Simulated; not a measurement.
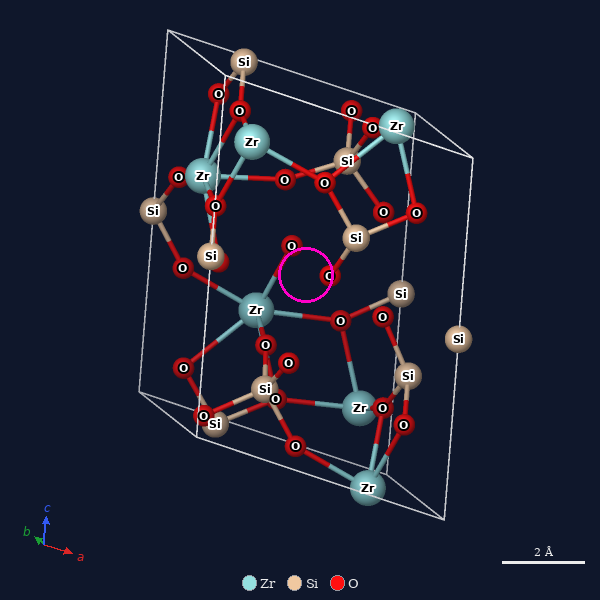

Ball-and-stick drawing of the structure, looking slightly off an axis. Atoms at the boundary of the supercell (the box) are drawn once for each face, edge or corner they touch. The host is ZrSiO₄, in a cell of 36 sites, and the cell is neutral. A ring marks the defect's site.

**Identify the point defect.**

A zirconium vacancy. Around the empty site lie eight O at about 2.2 to 2.5 Å.

Run with an electronic-structure code, DFT PBEsol, scalar-relativistic, plane waves, PAW and these settings: a plane-wave cutoff of 420 eV, a 2×2×2 k-point grid, Gaussian smearing of 0.02 eV, collinear spins.

**Does the defect carry a magnetic moment?**

Yes, a net moment of 4.0 μB per cell in this solution, though bands are partly filled on the k-mesh, so it needn't be a moment of the defect.

The atoms were relaxed in the host's cell with DFT PBEsol, scalar-relativistic, plane waves, PAW.

Cost: the PBEsol relaxation behind this (35 atoms in its input) needed 87 s on 8 threads of Arm Neoverse V2, with a peak memory of 2.5 GiB. The machine was shared, so the time is rough. The program was a development build.
